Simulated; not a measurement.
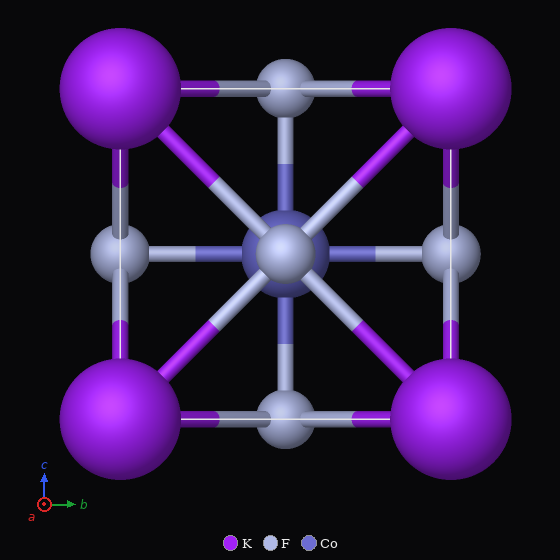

View along the a axis, drawn as a ball-and-stick model. The conventional unit cell is outlined; an atom on or near a face, edge or corner is repeated at each equivalent position.

Size of the cell: a = 4.07 Å, b = 4.07 Å, c = 4.07 Å, α = 90.00°, β = 90.00°, γ = 90.00°.

Counted as bonded: Co–F up to 2.38 Å, F–K up to 3.38 Å (cut-off distances).

The composition is KCoF₃.

What is Co bonded to?

Answer. Each Co has six F in an octahedral arrangement at about 2.0 Å.

What kind of network do the bonds form?

Answer. The bonds build a three-dimensional framework.

Its origin is a structure as deposited in the Crystallography Open Database. Earlier steps of the study may have refined or changed the cell and positions. The program was used for an electronic-structure calculation on it.

Run time: the run behind this (10 atoms in its input) took 24 s (wall time) on 4 threads of Intel Xeon Platinum 8488C (Sapphire Rapids), with a peak memory of 1 GiB. The host was shared with other jobs. The program was a development build.
